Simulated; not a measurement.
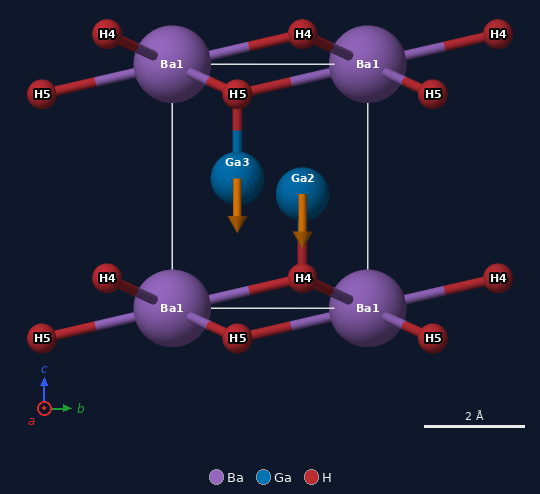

Solid BaGa2H2 (P-3m1): the whole Ga sublattice is shifted rigidly, towards the nearest copy of atom 4 (H) at 1.689 Å, all else fixed. The picture shows the reference cell. The orange arrows give the direction of positive displacement. A ball-and-stick model of the cell of the calculation, seen along the a axis.

Method: DFT PBEsol, scalar-relativistic, plane waves, PAW. Set-up: plane-wave cutoff 420 eV; k-point mesh 12 × 12 × 10; occupations gaussian; smearing width 0.15 eV; no spin polarisation. Energies (free energies at the smearing named) are counted from the cell as listed in its source, which wasn't relaxed.

```xyz
5
Lattice="4.5286 0.0000 0.0000 -2.2643 3.9219 0.0000 0.0000 0.0000 4.8991" Properties=species:S:1:pos:R:3 pbc="T T T"
Ba    0.0000    0.0000    0.0000
Ga    0.0000    2.6146    2.2928
Ga    2.2643    1.3073    2.6063
H     0.0000    2.6146    0.6036
H     2.2643    1.3073    4.2955
```

What energies does the calculation give (the displacement: −0.200, −0.150, −0.100, −0.050, 0.000, 0.025, 0.050, 0.075, 0.100, 0.125, 0.150, 0.175, 0.200 Å)?

```
displacement (Å)  energy change (meV/cell)
          −0.200                       324
          −0.150                       177
          −0.100                        77
          −0.050                        19
           0.000                         0
           0.025                         5
           0.050                        19
           0.075                        43
           0.100                        77
           0.125                       122
           0.150                       177
           0.175                       244
           0.200                       324
```

Points that are alike by symmetry were computed once.

The lowest computed point lies at the displacement 0.00 Å (0 meV/cell). The end points stand at 324 meV/cell (−0.20 Å) and 324 meV/cell (0.20 Å). The curvature at zero is about 15 eV/Å² per cell. The well is symmetric. At the highest point the shortest interatomic distance is 1.49 Å, against 1.69 Å in the reference. The distortion takes the space group from P-3m1 to P3m1.

Timing: 9 of the runs behind this (PBEsol single point; inputs of 5 atoms) needed 27 to 51 s of wall time each (median 40 s), on one thread of Arm Neoverse V1. Launch command: `dft run input.yaml --threads 1 --pin off --max-ram 2560MiB --backend cpu --events-out ev --progress --plain --runs-dir out`. The hosts were shared with other jobs. The program was a development build.
